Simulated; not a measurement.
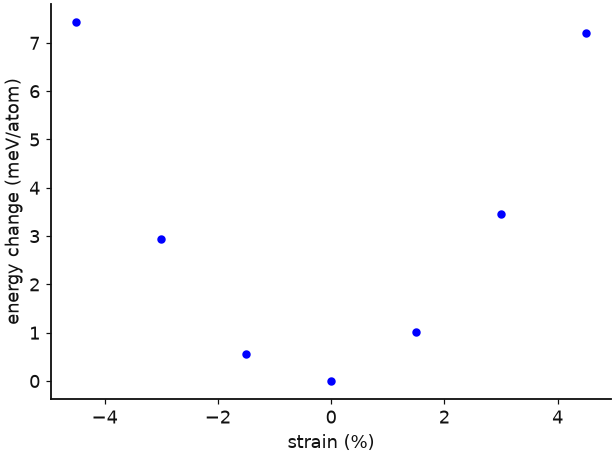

**Figure.** Energy change against strain for TiH₂, space group I4/mmm (No. 139).

The energy rises on both sides of the starting structure, which is therefore the lowest of these points. The energy change is 7.43 meV/atom at strain −4.5 % and 7.20 meV/atom at 4.5 %; the lowest computed point is at strain 0.0 % (0.00 meV/atom), and no other minimum shows. The solid is metallic at every point.

How it was computed, with an electronic-structure code: energy, stress and cell of a relaxed crystal along a series of strains, atoms and what the cell freedom names relaxed within the symmetry; plane waves with PAW datasets, Γ-centred k mesh; energies extrapolated to zero smearing. Level: PBEsol, no spin polarisation.

wave cutoff 420 eV; k mesh 12×12×8; occupations Gaussian; smearing width 0.1 eV; strain kind stretch along c with a and b held; cell freedom cell held, only c stretched.

Structure:
```yaml
crystal:
  lattice:
    - [3.17622, 0.00000, 0.00000]
    - [0.00000, 3.17622, 0.00000]
    - [0.00000, 0.00000, 4.13952]
  atoms:
    - { symbol: Ti, position: [0.00000, 0.00000, 0.00000] }
    - { symbol: Ti, position: [0.50000, 0.50000, 0.50000] }
    - { symbol: H, position: [0.50000, 0.00000, 0.25000] }
    - { symbol: H, position: [0.00000, 0.50000, 0.25000] }
    - { symbol: H, position: [0.00000, 0.50000, 0.75000] }
    - { symbol: H, position: [0.50000, 0.00000, 0.75000] }
```

Limits of the calculation: given cell holds a small stress on this mesh.

Timing: 7 timed runs behind this (PBEsol single point; inputs of 6 atoms) took 4.3 to 4.6 s of wall time each (median 4.4 s), on one thread (processor not recorded). The program was a development build.
